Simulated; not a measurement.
# MgAl2C2: what the fields show

Input

```
crystal:
  lattice:
    - [3.1852118865, 0.0, 0.0]
    - [-1.5926059432, 2.9208750637, 0.0]
    - [0.0, 0.0, 5.7841778085]
  atoms:
    - { symbol: Mg, position: [0.0, 0.0, 0.0] }
    - { symbol: Al, position: [0.6649848404, 0.3299696808, 0.3497909596] }
    - { symbol: Al, position: [0.3350151596, 0.6700303192, 0.6502090404] }
    - { symbol: C, position: [0.3385673877, 0.6771347753, 0.2671006579] }
    - { symbol: C, position: [0.6614326123, 0.3228652247, 0.7328993421] }
kpoints:
  mp_grid: { grid: [12, 12, 4] }
  band_path:
    path:
      - [0.0, 0.0, 0.0]
      - [0.5, 0.0, 0.0]
      - [0.3333333333, 0.3333333333, 0.0]
      - [0.0, 0.0, 0.5]
      - [0.5, 0.0, 0.5]
      - [0.3333333333, 0.3333333333, 0.5]
      - [0.0, 0.4166666667, -0.25]
      - [0.466146, 0.0, 0.328125]
    npoints: 1
hamiltonian:
  xc: r2scan
scf:
  occupations: { method: fixed }
  n_extra_bands: 5
output:
  forces: true
  stress: true
  eigenvalues: true
  write_density: true
  write_potential: true
  elf: true
  volumetric_format: npy
```

Run with:

```sh
dft run input.yaml --threads 4 --pin off --max-ram 4608MiB --backend cpu --events-out ev --progress --plain --runs-dir out
```

Below, planes, directions and counts refer to the conventional cell (a = 5.84 Å, b = 3.19 Å, c = 5.78 Å, α = 90.00°, β = 90.00°, γ = 90.00°).

Space group C2/m; a cell that goes back to a database of computed crystals (as listed there, or changed since), not necessarily the ambient phase; started from the database structure prototype, which need not be the ambient phase; changed on purpose from its base cell (uniaxial x strain -5.6%); computed pressure about 11 GPa in this cell.

Level of theory: DFT, r2SCAN, plane waves, PAW.

The density is the valence pseudo-density of a PAW calculation; it isn't the true density close to the nuclei.

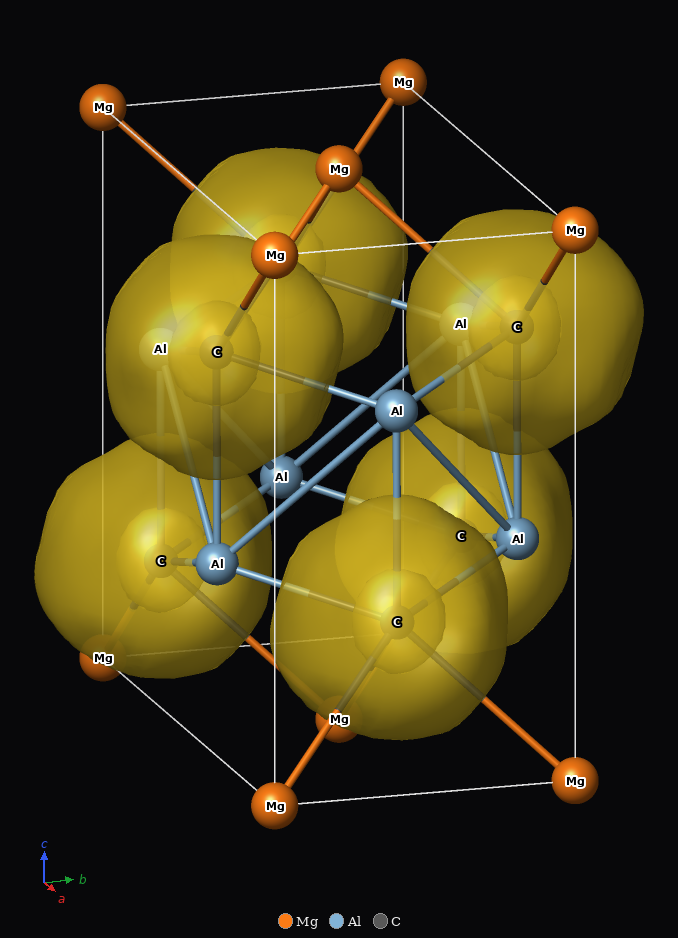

Figure 1. Isosurface of the electron localisation function at 0.65 (yellow), seen slightly off an axis. Only the valence region is drawn (cores and ρ < 0.01 e/Å³ removed). Sticks mark near contacts.

**What do the ELF domains correspond to?**

At this value the surface marks out four regions on C in which the atom's valence shell and bonds are merged, counted in one cell of 10 atoms. Regions shared between cells count once. Along the contacts the grid gives the following. Al–C (1.95 Å): the ELF peaks at about 0.90 between the atoms. Mg–C (2.41 Å): the ELF peaks at about 0.80 in the valence shell of C, 0.8 Å from its nucleus, and is about 0.55 at the midpoint.

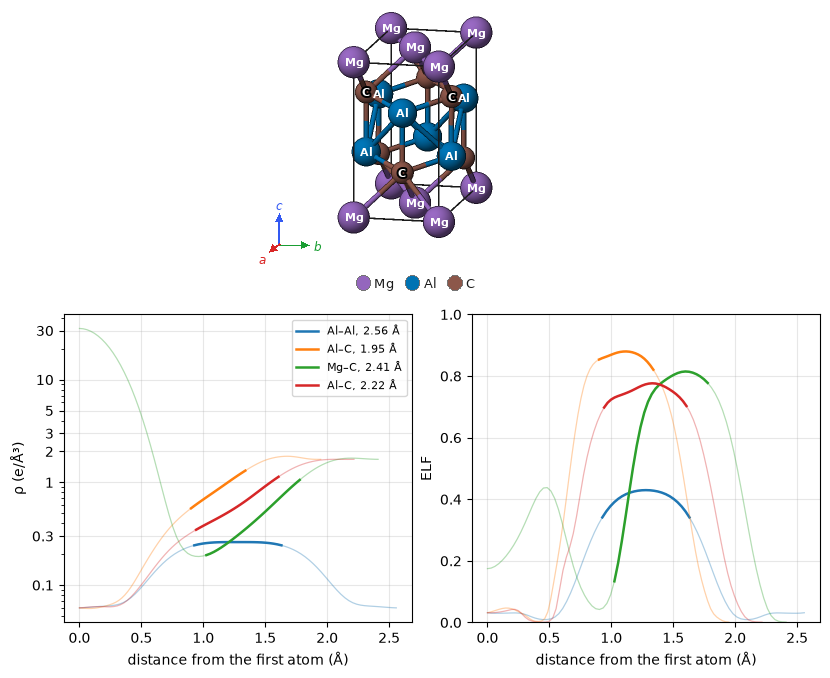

Figure 2. Valence charge density (pseudo) and electron localisation function along straight lines between neighbouring atoms. Thin, pale parts lie inside the atomic spheres. The structure is drawn too.

**What can be read from the curves?**

Al–Al (2.56 Å): ρ at the midpoint is about 0.26 e/Å³; the ELF is about 0.45 at the midpoint.
Al–C (1.95 Å): ρ at the midpoint is about 0.65 e/Å³; the ELF peaks at about 0.90 between the atoms.
Mg–C (2.41 Å): the density is about 0.26 e/Å³ at the midpoint; the ELF peaks at about 0.80 in the valence shell of C, 0.8 Å from its nucleus, and is about 0.55 at the midpoint.
Al–C (2.22 Å): ρ at the midpoint is about 0.44 e/Å³; the ELF peaks at about 0.80 in the valence shell of C, 0.9 Å from its nucleus, and is about 0.75 at the midpoint.

**Does the calculation give a band gap?**

It is gapped, with a Kohn–Sham gap of 2.0 eV at the computed k-points (the band edges may lie off the mesh, which would make the gap smaller).

The r2SCAN single point behind this (5 atoms in its input) took 8.7 s on 4 threads of Arm Neoverse V1, with a peak memory of 0.56 GiB. The host was shared, and the program was a development build.
